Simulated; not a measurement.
**HfO2: one change and its effect**

System: HfO2 (Cm, 3 atoms in the cell).
Method of the first run: DFT PBE, scalar-relativistic, plane waves, PAW, no spin polarisation.

The structure derives from an entry of the Crystallography Open Database. Text and figures count atoms from 1; the logs count them from 0 in places.

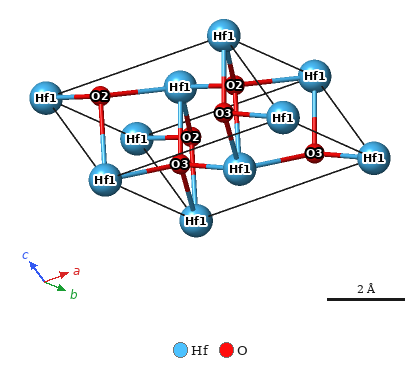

The structure as given in the input (ball-and-stick view of the cell 2 times as large as that of the calculation, set on its symmetry axes, seen at an oblique angle; atoms are numbered from 1 in the order of the input). An atom can appear more than once, as a periodic image.

### Input file, the first run
```yaml
crystal:
  lattice:
    - [0.0, 2.5488057612, 2.5488057612]
    - [2.5488057612, 0.0, 2.5488057612]
    - [2.5488057612, 2.5488057612, 0.0]
  atoms:
    - { symbol: Hf, position: [0.0, 0.0, 0.0] }
    - { symbol: O, position: [0.25, 0.25, 0.1667719888] }
    - { symbol: O, position: [0.75, 0.75, 0.75] }
basis:
  ecutwfc: 420
kpoints:
  mp_grid: { grid: [8, 8, 8] }
hamiltonian:
  xc: pbe
scf:
  occupations: { method: gaussian, width: 0.05 }
output:
  forces: true
  stress: true
  eigenvalues: true
```

Launched with:
```bash
dft run input.yaml --threads 2 --pin off --max-ram 5120MiB --backend cpu --events-out ev --progress --plain --runs-dir out
```

Hardware: 2 threads of Intel Xeon @ 2.50GHz (Skylake/Cascade Lake), 189 GiB of memory available, shared host.

### Output, shortened to warnings, some set-up lines, iterations and results (the first run)
```
Basis set: ecut = 420 eV, 645 PW (Γ), exchange–correlation on 50×50×50 points (8 copies of the dense FFT grid, shifted against one another)
Symmetry: 2 space group operations
k-points: 150 of 512 (time reversal used)
Initial density: superposition of atomic densities (neutral atoms: chi_scale 0, normalization atom), corrected by the library's trained network
[...]
SCF iter   1: F=—  HF=-16860.908178 eV  |F-HF|=—  |Δ(HF+E_count)|=         —  Δρ=2.69e-3  dr2=1.40e-3  ethr=1.77e-3  ⟨swp⟩=4.5  Hψ=12641  notcnv=0
SCF iter   2: F=—  HF=-16860.909232 eV  |F-HF|=—  |Δ(HF+E_count)|=   1.05e-3  Δρ=1.86e-3  dr2=7.65e-4  ethr=3.68e-6  ⟨swp⟩=2.0  Hψ=7289  notcnv=0
SCF iter   3: F=—  HF=-16860.909209 eV  |F-HF|=—  |Δ(HF+E_count)|=   2.34e-5  Δρ=8.18e-4  dr2=8.89e-5  ethr=2.01e-6  ⟨swp⟩=2.0  Hψ=5518  notcnv=0
SCF iter   4: F=—  HF=-16860.909460 eV  |F-HF|=—  |Δ(HF+E_count)|=   2.51e-4  Δρ=3.37e-4  dr2=2.94e-5  ethr=2.34e-7  ⟨swp⟩=2.0  Hψ=5704  notcnv=0
SCF iter   5: F=—  HF=-16860.909464 eV  |F-HF|=—  |Δ(HF+E_count)|=   3.82e-6  Δρ=9.48e-5  dr2=2.27e-6  ethr=7.74e-8  ⟨swp⟩=2.0  Hψ=5675  notcnv=0
SCF iter   6: F=—  HF=-16860.909464 eV  |F-HF|=—  |Δ(HF+E_count)|=   3.60e-7  Δρ=3.27e-5  dr2=1.82e-7  ethr=5.97e-9  ⟨swp⟩=2.0  Hψ=4362  notcnv=0
SCF iter   7: F=-16860.909464 eV  HF=-16860.909464 eV  |F-HF|=3.63e-9  |Δ(HF+E_count)|=   2.57e-7  Δρ=5.72e-6  dr2=5.62e-9  ethr=2.63e-10  ⟨swp⟩=5.6  Hψ=15557  notcnv=0
SCF 1 converged in 7 iterations: F = -16860.909464 eV  dr2 = 5.62e-9
SCF converged after 7 iterations
Free energy (F): -16860.909464 eV
Harris-Foulkes:  -16860.909464 eV  (|F-HF|=3.63e-9)
Internal energy: -16860.909464 eV  (E = F + TS)
E sigma→0 (E₀):  -16860.909464 eV
Fermi energy:    17.690110 eV
--- Per-component energies (eV) ---
  E_band       = 41.859199
  E_kinetic    = 773.005175
  E_local      = -5817.154330  (includes V_loc(G=0)·N_el)
  E_nonlocal   = -1146.981412
  E_hartree    = 2666.800105
  E_xc         = -448.045146
  E_vxc        = -455.206674  (∫ρ·V_xc dr)
  E_paw        = -7243.011507  (= ΣΔE_a)
  E_vpaw       = 1354.594770  (= ΣTr[D̂ρ^β])
  E_aug_tail   = 0.005044  (compensation charges beyond the density's cutoff)
  E_ewald      = -5645.527393
  E_smearing   = -0.000000  (= −TS)
  E_closure    = 0.000000  (closes the sum)
  Σ components = -16860.909464   (vs F -16860.909464, Δ=0.00e0)
--- Forces (eV/Å), atoms counted from 1 ---
  atom   1  Hf    -0.73447109    -0.73447109    -1.04345838
  atom   2  O      2.48883927     2.48883927     1.23803862
  atom   3  O     -1.75437829    -1.75437829    -0.19465347
  max |Σ_I F_I| component: 7.32e-5 eV/Å
--- Stress (GPa, compression-positive) ---
        8.305116       2.032673       8.190728
        2.032673       8.305116       8.190728
        8.190729       8.190729       5.103941
  P = ⅓ Tr σ = 7.2381 GPa (72.381 kbar)
```

The second run used a changed input.

### The two runs side by side

| quantity | the first run | the second run |
| --- | --- | --- |
| outcome | converged | converged |
| free energy per atom (eV) | −5620.3032 | −5620.2287 |
| gap on the mesh (eV) | 3.84 | 3.64 |
| pressure (GPa) | 7.24 | 10.57 |
| largest force (eV/Å) | 3.731 | 4.993 |
| SCF iterations | 7 | 7 |
| irreducible k-points | 150 | 150 |
| plane waves at Γ | 645 | 645 |
| wall time (shared host) | 9.4 s | 10 s |

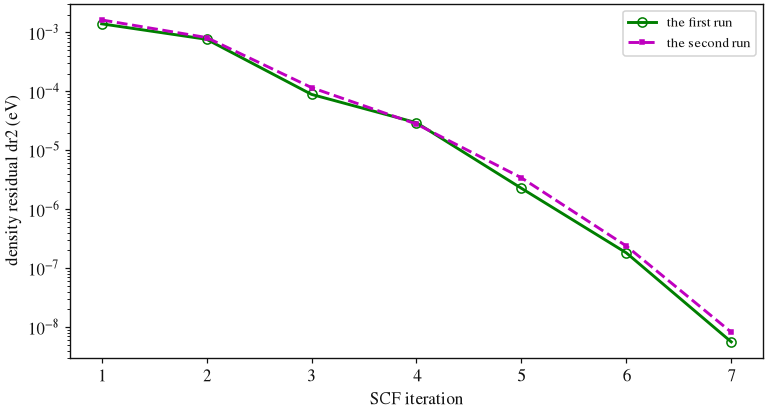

Convergence of the two runs: density residual dr2 against the SCF iteration. The first run takes 7 iterations in all, and the second run takes 7.

What was changed in the input?

The change (lines with − go, lines with + come):
```diff
-    - { symbol: O, position: [0.25, 0.25, 0.1667719888] }
+    - { symbol: O, position: [0.1911489089, 0.1911489089, 0.2672370855] }
```

With the same functional and potentials, the second run lies 74.5 meV per atom higher. The gap on the mesh goes from 3.84 to 3.64 eV. The pressure goes from 7.24 to 10.57 GPa. The largest force goes from 3.731 to 4.993 eV/Å. The number of SCF iterations is the same.

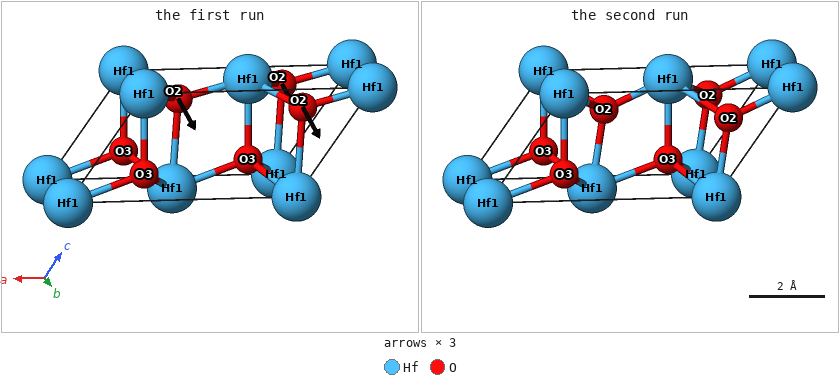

The two input geometries at one scale (ball-and-stick view of the cell 2 times as large as that of the calculation, set on its symmetry axes, seen at an oblique angle). The black arrows on the first give the shifts of the atoms relative to the cell, magnified 3 times. The largest move is that of O2, 0.34 Å. Hf stays in place. The cell doesn't change. Among the contacts that change: Hf1–O2 2.458 → 2.182 Å.

### Output, shortened to warnings, some set-up lines, iterations and results (the second run)
```
Basis set: ecut = 420 eV, 645 PW (Γ), exchange–correlation on 50×50×50 points (8 copies of the dense FFT grid, shifted against one another)
Symmetry: 2 space group operations
k-points: 150 of 512 (time reversal used)
Initial density: superposition of atomic densities (neutral atoms: chi_scale 0, normalization atom), corrected by the library's trained network
[...]
SCF iter   1: F=—  HF=-16860.684656 eV  |F-HF|=—  |Δ(HF+E_count)|=         —  Δρ=2.95e-3  dr2=1.63e-3  ethr=1.77e-3  ⟨swp⟩=4.5  Hψ=12598  notcnv=0
SCF iter   2: F=—  HF=-16860.685728 eV  |F-HF|=—  |Δ(HF+E_count)|=   1.07e-3  Δρ=1.96e-3  dr2=8.19e-4  ethr=4.29e-6  ⟨swp⟩=2.0  Hψ=7480  notcnv=0
SCF iter   3: F=—  HF=-16860.685726 eV  |F-HF|=—  |Δ(HF+E_count)|=   2.03e-6  Δρ=8.97e-4  dr2=1.16e-4  ethr=2.16e-6  ⟨swp⟩=2.0  Hψ=5649  notcnv=0
SCF iter   4: F=—  HF=-16860.685875 eV  |F-HF|=—  |Δ(HF+E_count)|=   1.50e-4  Δρ=3.55e-4  dr2=2.79e-5  ethr=3.06e-7  ⟨swp⟩=2.0  Hψ=5515  notcnv=0
SCF iter   5: F=—  HF=-16860.685954 eV  |F-HF|=—  |Δ(HF+E_count)|=   7.86e-5  Δρ=1.16e-4  dr2=3.42e-6  ethr=7.35e-8  ⟨swp⟩=2.0  Hψ=5683  notcnv=0
SCF iter   6: F=—  HF=-16860.685955 eV  |F-HF|=—  |Δ(HF+E_count)|=   7.42e-7  Δρ=3.68e-5  dr2=2.38e-7  ethr=9.01e-9  ⟨swp⟩=2.0  Hψ=4359  notcnv=0
SCF iter   7: F=-16860.685955 eV  HF=-16860.685955 eV  |F-HF|=2.32e-9  |Δ(HF+E_count)|=   3.21e-7  Δρ=6.26e-6  dr2=8.20e-9  ethr=2.63e-10  ⟨swp⟩=5.8  Hψ=15843  notcnv=0
SCF 1 converged in 7 iterations: F = -16860.685955 eV  dr2 = 8.20e-9
SCF converged after 7 iterations
Free energy (F): -16860.685955 eV
Harris-Foulkes:  -16860.685955 eV  (|F-HF|=2.32e-9)
Internal energy: -16860.685955 eV  (E = F + TS)
E sigma→0 (E₀):  -16860.685955 eV
Fermi energy:    17.633990 eV
--- Per-component energies (eV) ---
  E_band       = 42.342726
  E_kinetic    = 774.008603
  E_local      = -5832.655081  (includes V_loc(G=0)·N_el)
  E_nonlocal   = -1146.755924
  E_hartree    = 2674.580819
  E_xc         = -448.244447
  E_vxc        = -455.467189  (∫ρ·V_xc dr)
  E_paw        = -7243.299124  (= ΣΔE_a)
  E_vpaw       = 1354.051079  (= ΣTr[D̂ρ^β])
  E_aug_tail   = 0.005007  (compensation charges beyond the density's cutoff)
  E_ewald      = -5638.325807
  E_smearing   = -0.000000  (= −TS)
  E_closure    = 0.000000  (closes the sum)
  Σ components = -16860.685955   (vs F -16860.685955, Δ=0.00e0)
--- Forces (eV/Å), atoms counted from 1 ---
  atom   1  Hf    -1.28730696    -1.28730696    -1.18396699
  atom   2  O      2.24152656     2.24152656     3.85728698
  atom   3  O     -0.95426947    -0.95426947    -2.67323331
  max |Σ_I F_I| component: 8.67e-5 eV/Å
--- Stress (GPa, compression-positive) ---
        8.452169      12.582871       6.151573
       12.582871       8.452169       6.151573
        6.151572       6.151572      14.817441
  P = ⅓ Tr σ = 10.5739 GPa (105.739 kbar)
```

For both runs: Spin–orbit coupling is left out, which matters for Hf. For the first run: The cell is under a pressure of 7.2 GPa at this level, so it is not at its volume of zero pressure.
